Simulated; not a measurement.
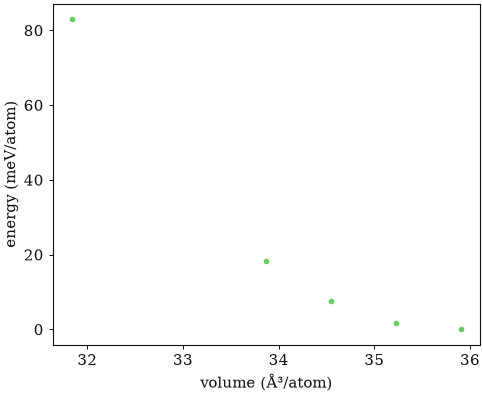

Plotted: energy against volume for Bi₂Te₃, space group R-3m (No. 166).

The given structure:
```yaml
crystal:
  lattice:
    - [2.19300, 1.26613, 10.16567]
    - [-2.19300, 1.26613, 10.16567]
    - [0.00000, -2.53226, 10.16567]
  atoms:
    - { symbol: Bi, position: [0.60000, 0.60000, 0.60000] }
    - { symbol: Bi, position: [0.40000, 0.40000, 0.40000] }
    - { symbol: Te, position: [0.79050, 0.79050, 0.79050] }
    - { symbol: Te, position: [0.20950, 0.20950, 0.20950] }
    - { symbol: Te, position: [0.00000, 0.00000, 0.00000] }
```

Computed with an electronic-structure code: plane-wave DFT, no spin polarisation; energies at scaled volumes of the given cell, shape and fractions fixed, counted from the fit's minimum, third-order Birch-Murnaghan fit. Level: rPW86-PBE with rVV10.

k mesh 7×7×7; occupations Fermi–Dirac; smearing width 0.05 eV; potentials built-in PAW; wave cutoff 420 eV; density cutoff 2100 eV.

The points at volume 32.52 Å³/atom and 33.19 Å³/atom are left out of the plot. What values does the calculation give there?

| volume (Å³/atom) | energy (meV/atom) |
| --- | --- |
| 32.52 | 55.29 |
| 33.19 | 33.91 |

Note: the fit and the printed pressures may not fully agree, or the minimum may lie near the end of the range; the functional was run on potentials made for another functional; spin-orbit coupling left out, heavy elements; the atomic fractions, and in a volume scan the shape, are frozen while scaling, which makes layered, chain and framework solids too stiff.

Cost: the run behind this (5 atoms in its input) took 95 s of wall time on 2 threads of Intel Xeon Platinum 8488C (Sapphire Rapids). The host was shared, and the program was a development build.
